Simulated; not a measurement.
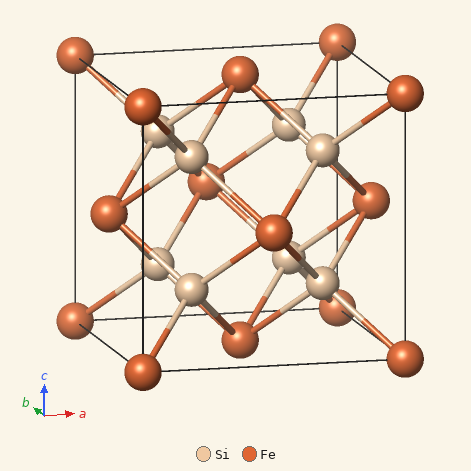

Structure drawing (ball-and-stick), viewed slightly off an axis. The conventional unit cell is drawn as a box.

Treated as bonds: Fe–Si up to 2.94 Å (cut-off distances).

**What is the chemical formula?**

FeSi₂. The cell holds 4 Fe, 8 Si, counting shared atoms by their share.

**Give the crystal system and centring.**

Face-centred cubic.

**Name the space group.**

Fm-3m (No. 225), with Si on 8c and Fe on 4a.

**Name the structure type.**

Fluorite (CaF₂ type).

**Give the coordination environment of Si.**

Four Fe in a tetrahedral arrangement.

**What is the topology of the bonding, in broad terms?**

The bonds build a three-dimensional framework.

The initial geometry was a structure listed in the Materials Project, with elements exchanged, so it need not be a known form of the compound. The geometry is the end of a relaxation with DFT PBE, scalar-relativistic, plane waves, PAW.

The PBE cell relaxation behind this (3 atoms in its input) took 46 s of wall time on one thread (processor not recorded). Command: `dft run input.yaml --threads 1 --pin off --max-ram 1331MiB --backend cpu --events-out ev --progress --plain --runs-dir out`. The program was a development build.
